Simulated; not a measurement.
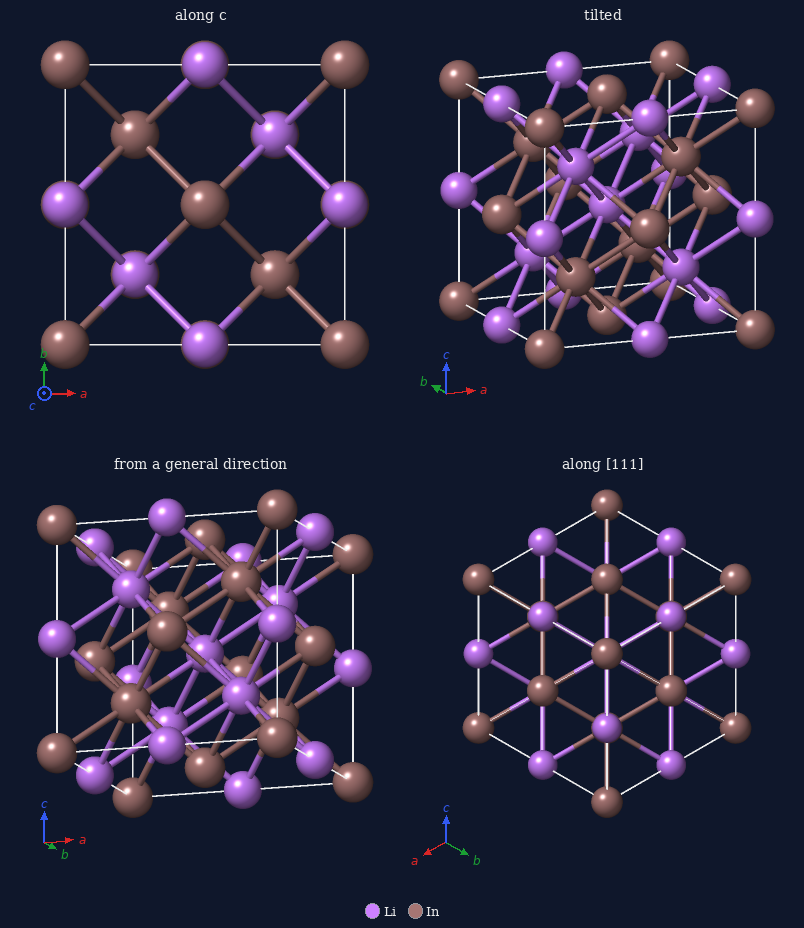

Ball-and-stick model, viewed along the c axis, slightly off an axis, from a general direction and along [111]. The conventional unit cell is outlined; an atom on or near a face, edge or corner is repeated at each equivalent position.

The bonds drawn are In–In up to 3.27 Å, In–Li up to 3.27 Å, Li–Li up to 3.12 Å (cut-off distances).

> What is the formula unit?

LiIn. The cell holds 8 Li, 8 In, counting shared atoms by their share.

> Identify the Bravais lattice.

Face-centred cubic.

> What space-group symmetry does the structure have?

Fd-3m (No. 227), with Li on 8b and In on 8a.

> Give the coordination environment of In.

Each In has four Li and four In in a cubic arrangement.

> To which atoms is each Li bonded?

Each Li has four Li and four In in a cubic arrangement.

> What is the topology of the bonding, in broad terms?

The bonds build a three-dimensional framework.

Provenance: a structure listed in the Materials Project. Atoms and cell were optimised with DFT PBE+D3(BJ), scalar-relativistic, plane waves, PAW.

Time and hardware: the PBE+D3(BJ) cell relaxation behind this (4 atoms in its input) took 36 s on one thread of Arm Neoverse V1, with a peak memory of 0.42 GiB. Launch command: `dft run input.yaml --threads 1 --pin off --max-ram 2048MiB --backend cpu --events-out ev --progress --plain --runs-dir out`. The host was shared with other jobs. The program was a development build.
